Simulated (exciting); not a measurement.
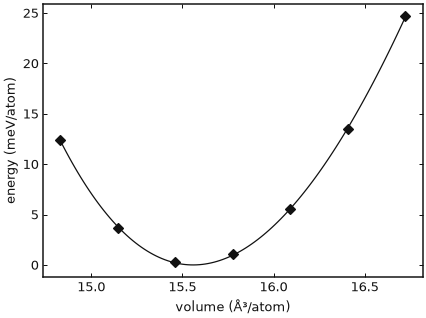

The plot gives the computed energy against volume for MgPd, space group Pm-3m (No. 221).

Starting cell:
```
Pd Mg
1.0
     3.16000    0.00000    0.00000
     0.00000    3.16000    0.00000
     0.00000    0.00000    3.16000
Pd Mg
1 1
Direct
  0.50000 0.50000 0.50000
  0.00000 0.00000 0.00000
```

Method: all-electron LAPW DFT, no spin polarisation; energies at scaled volumes of the given cell, shape and fractions fixed, counted from the fit's minimum, third-order Birch-Murnaghan fit (exciting sodium). Level: PBEsol.

```
         setting                                        value
          k mesh                                        8×8×8
     occupations                                  Fermi–Dirac
  smearing width                                      0.05 eV
      potentials  all electron LAPW+lo, shipped species files
program settings                                   rgkmax 7.8
```

This calculation gives: equilibrium volume 15.56 Å³/atom and bulk modulus 105 GPa.

Now Pd is replaced by Sc on all its sites, which gives MgSc in the same structure. The second calculation uses k mesh 7×7×7. What happens?

The equilibrium volume rises from 15.56 to 22.58 Å³/atom (+45 %) and the bulk modulus falls from 105 to 51 GPa (−51 %).

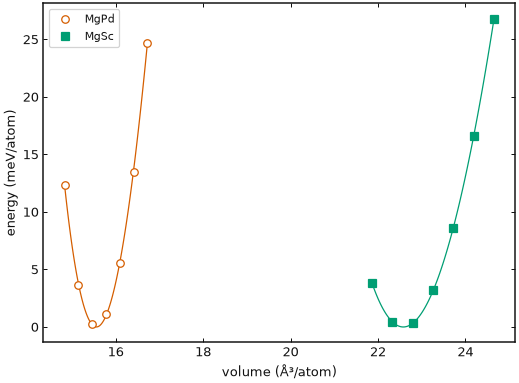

The two results together.

V0 and the bulk modulus come from third-order Birch–Murnaghan fits.

Time and hardware: 14 of the runs behind this (PBEsol equation of state; inputs of 2 atoms) needed 47 s to 2.3 min of wall time each (median 88 s), on one thread of Arm Neoverse V1 or Intel Xeon Platinum 8375C (Ice Lake). Launch command: `OMP_NUM_THREADS=1 exciting_smp`. The hosts were shared, so the times are rough.
